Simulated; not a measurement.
# Geometry relaxation of AlCu (part 2 of 2)

AlCu (10 atoms in the cell); DFT PBEsol, scalar-relativistic, plane waves, PAW, no spin polarisation; cutoff 420 eV, 10×6×6 k-mesh, Gaussian smearing of 0.1 eV. The structure derives from a Materials Project entry.

Geometry of the input (Å; fractional positions):
```
4.0557  0.0000  0.0000
2.0103  5.9867  0.0000
2.0213  2.0893  5.6169
Al 0.5000  0.5000  0.5000
Al 0.8451  0.4605  0.8496
Al 0.1549  0.5395  0.1504
Al 0.6232  0.9938  0.7606
Al 0.3768  0.0062  0.2394
Cu 0.0000  0.0000  0.0000
Cu 0.7397  0.2415  0.2758
Cu 0.2603  0.7585  0.7242
Cu 0.8910  0.7725  0.4456
Cu 0.1090  0.2275  0.5544
```

```
basis re-selected at this cell: Δ(F+E_penalty+E_count) = +1.410e-4 eV, ΔP = -0.000 GPa vs the last step (what re-selecting the basis moved, of the pressure what is left beyond the Pulay correction that the steps carried, after the strain that the cell walked since its last selection, with what the two solves' SCF thresholds leave and, on support functions, any second-order correction that the steps lacked; it is no measure of the basis error at this ecutwfc). This SCF's stress stands 6.60e-3 GPa from its target on what of the cell is left free (relax.cell.stress_tol is 5.00e-2 GPa) and its largest allowed force component is 8.80e-4 eV/Å (relax.f_tol is 5.00e-3 eV/Å): within both
SCF converged after 8 iterations
Free energy (F): -35568.934399 eV
Harris-Foulkes:  -35568.934399 eV  (|F-HF|=1.46e-11)
Internal energy: -35568.925364 eV  (E = F + TS)
E sigma→0 (E₀):  -35568.929882 eV
Entropy (-TS):   -0.009035 eV (-0.904 meV/atom)
Fermi energy:    12.384254 eV
--- Per-component energies (eV) ---
  E_band       = -2206.864266
  E_kinetic    = 1621.548724
  E_local      = -28154.978485  (includes V_loc(G=0)·N_el)
  E_nonlocal   = 1988.917474
  E_hartree    = 12652.422018
  E_xc         = -649.097816
  E_vxc        = -732.030514  (∫ρ·V_xc dr)
  E_paw        = -10388.799885  (= ΣΔE_a)
  E_vpaw       = -2235.166744  (= ΣTr[D̂ρ^β])
  E_aug_tail   = 0.001261  (compensation charges beyond the density's cutoff)
  E_ewald      = -12640.065361
  E_core_change = 1.126706  (= ΣΔE_core)
  E_smearing   = -0.009035  (= −TS)
  E_closure    = 0.000000  (closes the sum)
  Σ components = -35568.934399   (vs F -35568.934399, Δ=0.00e0)
--- Forces (eV/Å), atoms counted from 1 ---
  atom   1  Al     0.00000000     0.00000000     0.00000000
  atom   2  Al    -0.00012492    -0.00023888    -0.00042556
  atom   3  Al     0.00012492     0.00023888     0.00042556
  atom   4  Al     0.00006433    -0.00034722     0.00056679
  atom   5  Al    -0.00006433     0.00034722    -0.00056679
  atom   6  Cu     0.00000000     0.00000000     0.00000000
  atom   7  Cu     0.00085186     0.00060611     0.00019468
  atom   8  Cu    -0.00085186    -0.00060611    -0.00019468
  atom   9  Cu     0.00008084    -0.00081665     0.00087994
  atom  10  Cu    -0.00008084     0.00081665    -0.00087994
  max |Σ_I F_I| component: 0.00e0 eV/Å
--- Stress (GPa, compression-positive) ---
        0.001736       0.000105      -0.001509
        0.000105       0.003174       0.003317
       -0.001509       0.003317       0.002974
  P = ⅓ Tr σ = 0.0026 GPa (0.026 kbar)
--- Band table (eV; the first three rows and the last of 184) ---
  k-point 0: bands = ["-101.1759", "-101.1758", "-101.0903", "-101.0902", "-101.0316", "-58.7187", "-58.7169", "-58.6820", "-58.6810", "-58.6647", "-58.6641", "-58.6285", "-58.6274", "-58.6048", "-58.6009", "-58.5969", "-58.5792", "-58.5787", "-58.5220", "-58.5005", "1.3006", "5.4524", "5.5308", "5.6700", "5.8533", "6.6178", "6.6825", "7.2317", "7.3159", "7.4824", "7.5479", "7.6629", "7.6892", "7.7536", "7.8992", "8.0559", "8.1383", "8.1388", "8.2377", "8.2520", "8.4420", "8.4582", "8.5748", "8.6394", "8.7318", "8.7863", "9.0005", "9.0652", "9.3611", "9.5724", "9.6973", "10.0633", "11.7985", "12.1200", "13.2802", "13.5849", "13.6906", "14.3390", "14.4261", "14.6021", "15.6571", "16.2505", "18.4813", "18.5749", "18.6778", "18.8013"]
  k-point 1: bands = ["-101.1759", "-101.1758", "-101.0903", "-101.0902", "-101.0316", "-58.7189", "-58.7167", "-58.6820", "-58.6810", "-58.6647", "-58.6641", "-58.6285", "-58.6274", "-58.6048", "-58.6007", "-58.5969", "-58.5794", "-58.5785", "-58.5221", "-58.5004", "1.4292", "4.4807", "5.2735", "5.9377", "6.2558", "6.6904", "6.9411", "7.2645", "7.3507", "7.5090", "7.6518", "7.6583", "7.6939", "7.7109", "7.9279", "7.9458", "8.0090", "8.1084", "8.2999", "8.4167", "8.4529", "8.4587", "8.6373", "8.7457", "8.7527", "8.8239", "8.9712", "9.0264", "9.3124", "9.5755", "9.8816", "10.4935", "11.4852", "12.3919", "12.8710", "13.0490", "13.5423", "14.2356", "14.5114", "15.1082", "16.2713", "16.6543", "17.2544", "17.5393", "17.8027", "18.2430"]
  k-point 2: bands = ["-101.1759", "-101.1758", "-101.0903", "-101.0902", "-101.0316", "-58.7193", "-58.7164", "-58.6820", "-58.6810", "-58.6647", "-58.6640", "-58.6284", "-58.6275", "-58.6049", "-58.6003", "-58.5970", "-58.5796", "-58.5783", "-58.5223", "-58.5004", "1.8018", "3.4466", "5.0578", "5.7222", "6.6258", "6.9236", "7.0779", "7.3578", "7.4986", "7.6106", "7.6535", "7.6810", "7.6839", "7.7406", "7.8058", "7.9212", "8.0088", "8.0617", "8.3416", "8.4277", "8.4901", "8.6049", "8.6801", "8.7837", "8.9082", "8.9122", "8.9591", "8.9672", "9.2255", "9.5474", "10.9475", "11.2730", "11.3622", "11.6935", "11.9756", "13.3732", "13.7217", "14.1887", "14.4583", "15.0338", "15.6296", "16.0614", "16.3599", "16.9793", "17.6084", "18.2538"]
  k-point 183: bands = ["-101.1758", "-101.1758", "-101.0904", "-101.0902", "-101.0316", "-58.7199", "-58.7174", "-58.6800", "-58.6799", "-58.6655", "-58.6654", "-58.6291", "-58.6287", "-58.6038", "-58.6003", "-58.5970", "-58.5790", "-58.5780", "-58.5222", "-58.5004", "3.7897", "3.9819", "5.9369", "5.9759", "6.2431", "6.3357", "6.7347", "6.7699", "7.2698", "7.4533", "7.5362", "7.7588", "7.8365", "7.9597", "8.0201", "8.1248", "8.1528", "8.2127", "8.2526", "8.2587", "8.4200", "8.5083", "8.6315", "8.6860", "8.7741", "8.8548", "8.9767", "9.0928", "9.1005", "9.1801", "9.1915", "9.2650", "9.8574", "10.1802", "11.0313", "11.6015", "12.4304", "14.5918", "14.5925", "16.4753", "16.7252", "17.0263", "17.1722", "17.2983", "17.7345", "18.0911"]
--- Relaxed structure (4 steps of the walk, 4 accepted, 1 SCFs on fresh bases) ---
  F+E_penalty+E_count = -35568.93439937 eV   max|allowed force component| = 8.799e-4 eV/Å   (the final SCF, on the basis selected at the relaxed cell)
  cell:  # Å, volume = 136.0448 Å³
    - [4.0589765021947715, 0.00627903640166908, 0.002830299534596086]
    - [2.0211863254636246, 5.975042853514311, 0.003114285823129975]
    - [2.030081029753765, 2.088913540724308, 5.614449786562928]
  atoms:
    - { symbol: Al, position: [0.4999999999999999, 0.5, 0.4999999999999999] }
    - { symbol: Al, position: [0.8448686286369131, 0.45953176374357196, 0.8506931310525728] }
    - { symbol: Al, position: [0.15513137136308727, 0.5404682362564281, 0.14930686894742703] }
    - { symbol: Al, position: [0.6223445075818748, 0.9937867759802448, 0.7615912178012932] }
    - { symbol: Al, position: [0.3776554924181257, 0.006213224019755506, 0.23840878219870662] }
    - { symbol: Cu, position: [0.0, 0.0, 0.0] }
    - { symbol: Cu, position: [0.7416392194570202, 0.23924940951086154, 0.27723359648575024] }
    - { symbol: Cu, position: [0.25836078054298006, 0.7607505904891385, 0.7227664035142496] }
    - { symbol: Cu, position: [0.8906619765834459, 0.772650720923288, 0.4463624387875846] }
    - { symbol: Cu, position: [0.10933802341655394, 0.227349279076712, 0.5536375612124153] }
```

## Trajectory as extended XYZ (Å, eV, eV/Å), 5 frames, from step=1 to step=5
```
10
Lattice="4.0557 0.0000 0.0000 2.0103 5.9867 0.0000 2.0213 2.0893 5.6169" Properties=species:S:1:pos:R:3:forces:R:3 step=1 energy=-35568.93163 pressure_GPa=-0.25
Al    4.0437    4.0380    2.8084    0.0000   0.0000   0.0000
Al    6.0707    4.5318    4.7720   -0.0006  -0.0275   0.0413
Al    2.0167    3.5442    0.8449    0.0006   0.0275  -0.0413
Al    6.0626    7.5385    4.2721    0.0051  -0.0041   0.0161
Al    2.0248    0.5375    1.3447   -0.0051   0.0041  -0.0161
Cu    0.0000    0.0000    0.0000    0.0000   0.0000   0.0000
Cu    4.0430    2.0221    1.5493    0.0373  -0.0708   0.0281
Cu    4.0443    6.0539    4.0676   -0.0373   0.0708  -0.0281
Cu    6.0673    5.5560    2.5030    0.0100   0.0335   0.0055
Cu    2.0201    2.5200    3.1139   -0.0100  -0.0335  -0.0055
10
Lattice="4.0575 0.0038 0.0024 2.0168 5.9793 0.0015 2.0275 2.0883 5.6156" Properties=species:S:1:pos:R:3:forces:R:3 step=2 energy=-35568.93370 pressure_GPa=-0.08
Al    4.0509    4.0357    2.8097    0.0000   0.0000   0.0000
Al    6.0804    4.5305    4.7771   -0.0008  -0.0193   0.0141
Al    2.0214    3.5409    0.8424    0.0008   0.0193  -0.0141
Al    6.0745    7.5343    4.2763    0.0034  -0.0043   0.0111
Al    2.0273    0.5371    1.3431   -0.0034   0.0043  -0.0111
Cu    0.0000    0.0000    0.0000    0.0000   0.0000   0.0000
Cu    4.0497    2.0186    1.5542    0.0239  -0.0447   0.0192
Cu    4.0521    6.0528    4.0653   -0.0239   0.0447  -0.0192
Cu    6.0768    5.5542    2.5069    0.0063   0.0165   0.0086
Cu    2.0249    2.5172    3.1125   -0.0063  -0.0165  -0.0086
10
Lattice="4.0590 0.0068 0.0029 2.0220 5.9753 0.0031 2.0305 2.0891 5.6143" Properties=species:S:1:pos:R:3:forces:R:3 step=3 energy=-35568.93453 pressure_GPa=0.01
Al    4.0557    4.0356    2.8102    0.0000   0.0000   0.0000
Al    6.0861    4.5291    4.7799   -0.0001  -0.0007  -0.0024
Al    2.0254    3.5421    0.8404    0.0001   0.0007   0.0024
Al    6.0822    7.5339    4.2804   -0.0008  -0.0028   0.0019
Al    2.0293    0.5373    1.3399    0.0008   0.0028  -0.0019
Cu    0.0000    0.0000    0.0000    0.0000   0.0000   0.0000
Cu    4.0563    2.0139    1.5589    0.0034   0.0003   0.0037
Cu    4.0551    6.0573    4.0614   -0.0034  -0.0003  -0.0037
Cu    6.0838    5.5554    2.5105    0.0003  -0.0018   0.0051
Cu    2.0276    2.5157    3.1098   -0.0003   0.0018  -0.0051
10
Lattice="4.0590 0.0063 0.0028 2.0212 5.9750 0.0031 2.0301 2.0889 5.6144" Properties=species:S:1:pos:R:3:forces:R:3 step=4 energy=-35568.93454 pressure_GPa=0.00
Al    4.0551    4.0351    2.8102    0.0000   0.0000   0.0000
Al    6.0851    4.5281    4.7800   -0.0001  -0.0002  -0.0004
Al    2.0252    3.5422    0.8404    0.0001   0.0002   0.0004
Al    6.0808    7.5327    4.2808    0.0001  -0.0003   0.0006
Al    2.0294    0.5375    1.3396   -0.0001   0.0003  -0.0006
Cu    0.0000    0.0000    0.0000    0.0000   0.0000   0.0000
Cu    4.0567    2.0133    1.5594    0.0008   0.0006   0.0002
Cu    4.0536    6.0569    4.0610   -0.0008  -0.0006  -0.0002
Cu    6.0830    5.5546    2.5110    0.0001  -0.0008   0.0009
Cu    2.0272    2.5156    3.1094   -0.0001   0.0008  -0.0009
10
Lattice="4.0590 0.0063 0.0028 2.0212 5.9750 0.0031 2.0301 2.0889 5.6144" Properties=species:S:1:pos:R:3:forces:R:3 step=5 energy=-35568.93440 pressure_GPa=0.00
Al    4.0551    4.0351    2.8102    0.0000   0.0000   0.0000
Al    6.0851    4.5281    4.7800   -0.0001  -0.0002  -0.0004
Al    2.0252    3.5422    0.8404    0.0001   0.0002   0.0004
Al    6.0808    7.5327    4.2808    0.0001  -0.0003   0.0006
Al    2.0294    0.5375    1.3396   -0.0001   0.0003  -0.0006
Cu    0.0000    0.0000    0.0000    0.0000   0.0000   0.0000
Cu    4.0567    2.0133    1.5594    0.0009   0.0006   0.0002
Cu    4.0536    6.0569    4.0610   -0.0009  -0.0006  -0.0002
Cu    6.0830    5.5546    2.5110    0.0001  -0.0008   0.0009
Cu    2.0272    2.5156    3.1094   -0.0001   0.0008  -0.0009
```

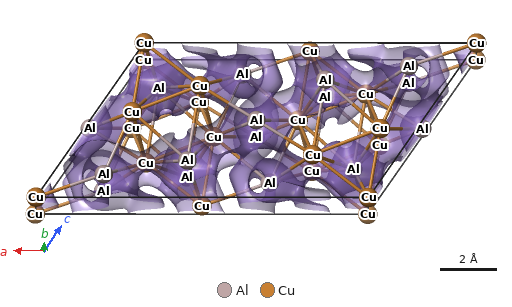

**Figure 1.** Isosurface of the ELF at 0.45 (purple), seen at an oblique angle. Only the valence region is drawn (cores and ρ < 0.01 e/Å³ removed). Sticks mark near contacts. The outline is the cell set on symmetry axes. Along the contacts the grid gives the following. Cu–Cu (2.54 Å): the ELF is about 0.30 at the midpoint; no shared electron pair. The plotted fields are those of the smooth pseudo-waves, so they aren't physical inside the PAW spheres.

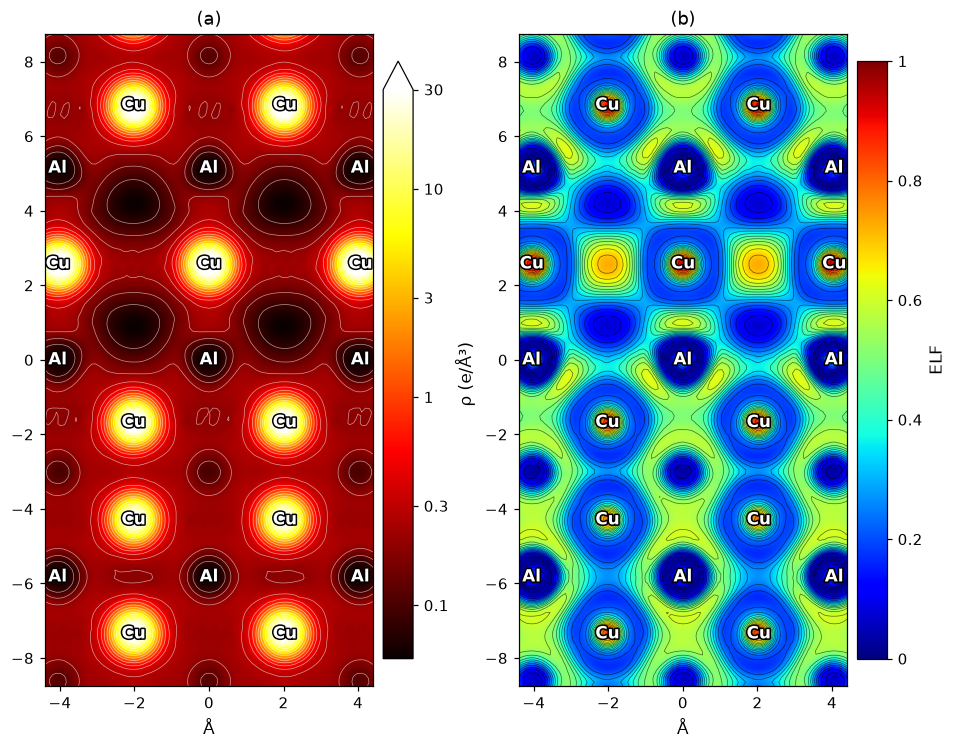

**Figure 2.** (a) valence charge density (pseudo); (b) electron localisation function on the (101) plane of the conventional cell. Al–Cu (2.55 Å): the density is about 0.28 e/Å³ at the midpoint; the ELF is about 0.45 at the midpoint, which marks nearly free electrons, as in a simple metal. Al–Cu (2.55 Å): ρ at the midpoint is about 0.28 e/Å³; the ELF is about 0.45 at the midpoint (nearly free electrons, as in a simple metal). Cu–Cu (2.61 Å): the density is about 0.27 e/Å³ at the midpoint; the ELF is about 0.25 at the midpoint; no localised pair between them. Away from the nuclei the density in this plane falls to 0.06 e/Å³ at its lowest. The strong features right at Cu lie inside the PAW spheres (semicore, d or f shells) and say nothing about bonding.

Timing: a run of the PBEsol cell relaxation behind this (10 atoms in its input) needed 5.7 min of wall time on 2 threads of Arm Neoverse V1, with a peak memory of 1.3 GiB. Command: `dft run input.yaml --threads 2 --pin off --max-ram 5120MiB --backend cpu --events-out ev --progress --plain --runs-dir out`. The host was shared, so the time is rough. The program was a development build.
